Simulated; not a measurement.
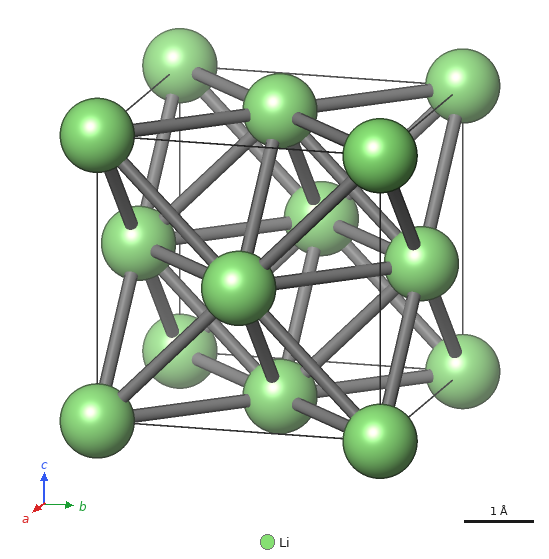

The image is a ball-and-stick drawing of a crystal, viewed slightly off an axis. The edges of the conventional unit cell are marked.

Li, face-centred cubic (Cu type), space group Fm-3m (No. 225), a = 4.320 Å, b = 4.320 Å, c = 4.320 Å, α = 90.00°, β = 90.00°, γ = 90.00°. The cell started as a structure as deposited in the Crystallography Open Database. Earlier steps of the study may have refined or changed the cell and positions. A calculation with the program used it as input.

This one geometry was computed with an electronic-structure code (DFT, plane waves, PAW) at three levels of theory: PBEsol, PBE and r2SCAN.

**How does the band gap change with the level of theory?**

All levels give a metal.

**Collect the results in a table.**

| level | cutoff (eV) | k-mesh of the run's cell | gap (eV) | pressure (GPa) |
| --- | --- | --- | --- | --- |
| PBEsol | 420 | 16×16×16 | metal | 0.0 |
| PBE | 420 | 16×16×16 | metal | 0.0 |
| r2SCAN | 500 | 16×16×16 | metal | 0.5 |

Gaps are taken on the k-mesh, the band path or extra points of each run.

Wall time of the runs: PBEsol single point, 40 s; PBE single point, 40 s; r2SCAN single point, 67 s. They ran on one thread of Arm Neoverse V2. This isn't a like-for-like benchmark. The hosts were shared with other jobs. The program was a development build.
